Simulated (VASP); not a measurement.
**Energy of Ba2TaBiO6 along an even scaling of the cell**

System: Ba2TaBiO6 (R-3, 10 atoms in the cell).
Method: Kohn-Sham DFT of a periodic cell, PBE, VASP PAW PBE potentials, recommended, no spin polarisation (VASP 6.6.1).

The 7 runs differ only in the geometry, by an even scaling of the cell at fixed fractional positions. The structure derives from a Materials Project entry.

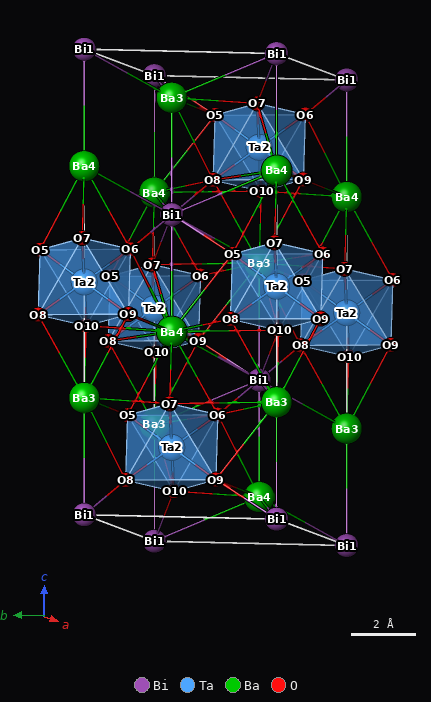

Figure 1. The structure of run 4 (polyhedral view of the cell 3 times as large as that of the calculation, set on its symmetry axes, seen at an oblique angle; polyhedra are completed across the faces of the cell; atoms are numbered from 1 in the order of the input).

**INCAR of run 4**
```
PREC = Accurate
ENCUT = 520
EDIFF = 1E-7
ISMEAR = -1
SIGMA = 0.05
LREAL = F
LASPH = T
NELM = 100
ALGO = Normal
ISIF = 2
LWAVE = F
LCHARG = F
GGA = PE
NBANDS = 52
```

**KPOINTS of run 4**
```
regular mesh
0
Gamma
  6 6 6
```

**POSCAR of run 4**
```
Ba2TaBiO6
1.0
    3.0756268342      1.7757139807      4.9562231058
   -3.0756268342      1.7757139807      4.9562231058
    0.0000000000     -3.5514279613      4.9562231058
Bi Ta Ba O
1 1 2 6
Direct
    0.0000000000      0.0000000000      0.0000000000
    0.5000000000      0.5000000000      0.5000000000
    0.2511840000      0.2511840000      0.2511840000
    0.7488160000      0.7488160000      0.7488160000
    0.7811440000      0.6779650000      0.2744900000
    0.6779650000      0.2744900000      0.7811440000
    0.2744900000      0.7811440000      0.6779650000
    0.3220350000      0.7255100000      0.2188560000
    0.2188560000      0.3220350000      0.7255100000
    0.7255100000      0.2188560000      0.3220350000
```

Command:
```bash
cat potpaw_PBE.64/Bi_d/POTCAR potpaw_PBE.64/Ta_pv/POTCAR potpaw_PBE.64/Ba_sv/POTCAR potpaw_PBE.64/O/POTCAR > POTCAR
mpirun -np 1 vasp_std > vasp.out
```

Run 3 has the same physical settings and fractional positions; its lattice vectors (Å) are:
```
   3.054984    1.763796    4.922959
  -3.054984    1.763796    4.922959
   0.000000   -3.527592    4.922959
```

**Results, with one run withheld**

| run | volume per atom (Å³) | free energy per atom, from the lowest run given (meV) | pressure (GPa) | gap on the mesh (eV) |
| --- | --- | --- | --- | --- |
| 1 | 15.266 | 29.82 | 9.90 | 2.51 |
| 2 | 15.591 | 13.16 | 6.27 | 2.55 |
| 3 | 15.916 | ? | ? | ? |
| 4 | 16.241 | 0.00 | 0.12 | 2.60 |
| 5 | 16.566 | 2.12 | −2.48 | 2.61 |
| 6 | 16.890 | 9.25 | −4.81 | 2.62 |
| 7 | 17.215 | 20.84 | −6.89 | 2.63 |

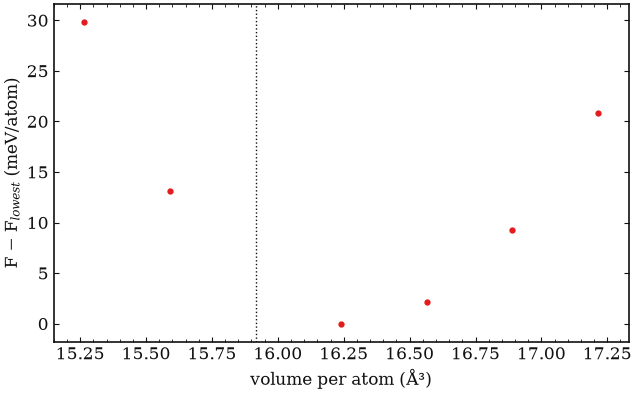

Figure 2. Free energy per atom of the runs given; the dotted line marks run 3.

Estimate the energy of run 3 from the others.

A cubic polynomial in V^(−2/3) (the Birch–Murnaghan form), fitted to the 6 runs given, misses them by at most 0.01 meV per atom. With x = V^(−2/3) − 0.15574 Å⁻², it reads F = −0.027266 + 28.269 x + 6.422e+05 x² + 1.0456e+06 x³ (meV per atom). At run 3 it gives 3.46 meV per atom, and the run itself gives 3.46. The slope of the fit gives a pressure −dF/dV of 3.19 GPa there, and the run prints 3.03 GPa. The two needn't agree exactly: the fit is approximate, and the printed stress carries an error of its own. The fit has its minimum at 16.274 Å³ per atom, where V d²F/dV² gives 136 GPa. Cell shape and fractional positions are held, so this is the stiffness under even scaling; the relaxed bulk modulus wasn't computed. The gap on the mesh goes, without turning, from 2.51 eV in run 1 to 2.63 eV in run 7; run 3 has 2.58 eV. These are gaps of this functional on this mesh, which can miss the band edges; they aren't the measured gap.

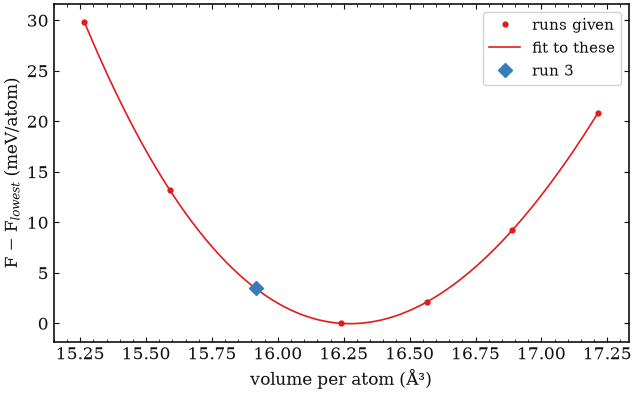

Figure 3. The fit and the withheld run.

**OSZICAR and lines of OUTCAR (run 3)**
```
N       E                     dE             d eps       ncg     rms          rms(c)
DAV:   1     0.853374823133E+03    0.85337E+03   -0.41423E+04  4160   0.163E+03
DAV:   2     0.179340149131E+02   -0.83544E+03   -0.78892E+03  4708   0.432E+02
DAV:   3    -0.831564873241E+02   -0.10109E+03   -0.99162E+02  4896   0.160E+02
DAV:   4    -0.882296103513E+02   -0.50731E+01   -0.50319E+01  5616   0.348E+01
DAV:   5    -0.884609374438E+02   -0.23133E+00   -0.23106E+00  6180   0.674E+00    0.366E+01
DAV:   6    -0.746385640978E+02    0.13822E+02   -0.70384E+01  5500   0.559E+01    0.146E+01
DAV:   7    -0.746153795312E+02    0.23185E-01   -0.69392E+00  5040   0.118E+01    0.940E+00
DAV:   8    -0.745630138279E+02    0.52366E-01   -0.10359E+00  4952   0.556E+00    0.153E+00
DAV:   9    -0.745313196223E+02    0.31694E-01   -0.15015E-01  5856   0.178E+00    0.359E-01
DAV:  10    -0.745334517461E+02   -0.21321E-02   -0.15639E-02  5536   0.548E-01    0.149E-01
DAV:  11    -0.745342302075E+02   -0.77846E-03   -0.14421E-03  5480   0.244E-01    0.693E-02
DAV:  12    -0.745343296816E+02   -0.99474E-04   -0.33352E-04  4928   0.991E-02    0.398E-02
DAV:  13    -0.745343299707E+02   -0.28915E-06   -0.21242E-05  5848   0.260E-02    0.116E-02
DAV:  14    -0.745343297900E+02    0.18074E-06   -0.93816E-06  5360   0.147E-02    0.448E-03
DAV:  15    -0.745343295817E+02    0.20828E-06   -0.18748E-06  5784   0.769E-03    0.150E-03
DAV:  16    -0.745343295327E+02    0.48954E-07   -0.10707E-07  3104   0.192E-03
   1 F= -.74534330E+02 E0= -.74534330E+02  d E =-.186598E-10
[... from OUTCAR:]
  free energy    TOTEN  =       -74.53432953 eV
  energy without entropy =      -74.53432953  energy(sigma->0) =      -74.53432953
 E-fermi :   5.0931     XC(G=0): -10.4998     alpha+bet :-12.1459
  free  energy   TOTEN  =       -74.5343295327 eV
  energy  without entropy=      -74.5343295327  energy(sigma->0) =      -74.53432953
```

Notes: Spin–orbit coupling is left out, which matters for Bi and Ta.

Wall-clock times with 10 atoms in the input: PBE single point, 5 min; PBE equation of state (6 runs), 4.7 to 5.2 min each. They ran on one MPI rank of AMD EPYC 9R45 (Zen 5). This isn't a like-for-like benchmark. The hosts were shared, so the times are rough.
